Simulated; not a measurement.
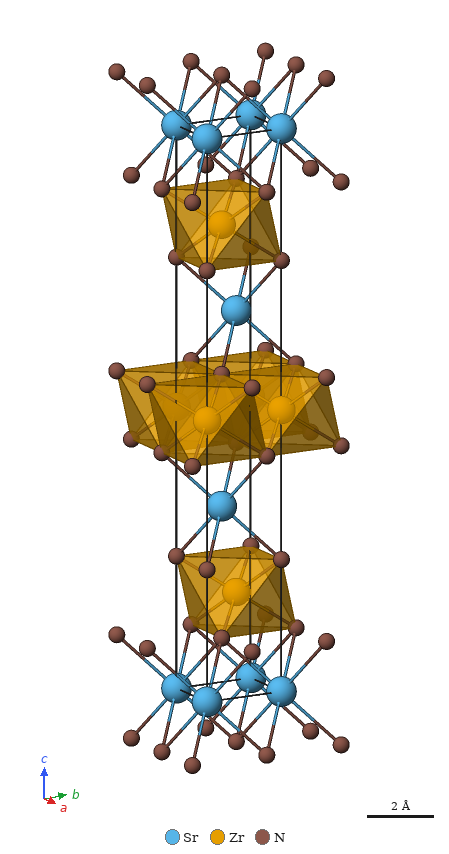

Structure drawing (polyhedral), viewed slightly off an axis. The lines enclose the conventional unit cell; boundary atoms appear with their images. Some atoms of the next cells are drawn as well.

Bonding distances used: N–Sr up to 3.25 Å, N–Zr up to 2.83 Å (cut-off distances).

The composition is SrZrN$_{2}$.

**What structure family is shown?**

Α-NaFeO₂ type.

**What does the coordination shell of Sr look like?**

Six N in a distorted octahedral arrangement at about 2.6 Å. Some metal-metal contacts may not be counted.

**How is the structure connected?**

With all bonds counted the structure is a three-dimensional framework. Leaving out the bonds to Sr, what remains is ZrN2 layers parallel to (001).

**How are the polyhedra built and linked?**

The polyhedra are ZrN6 octahedra; they share edges.

Provenance: a structure listed in the Materials Project. It was relaxed at fixed volume with the program, DFT PBE, scalar-relativistic, plane waves, PAW.

At this level of theory the cell isn't at rest (compressed, at 11 GPa), so its distances can differ from those at equilibrium, the more so the softer the solid.

Timing: the PBE fixed-volume relaxation behind this (4 atoms in its input) took 39 s of wall time on one thread of Intel Xeon 6975P-C (Granite Rapids). Launch command: `dft run input.yaml --threads 1 --pin off --max-ram 2560MiB --backend cpu --events-out ev --progress --plain --runs-dir out`. The host was shared with other jobs. The program was a development build.
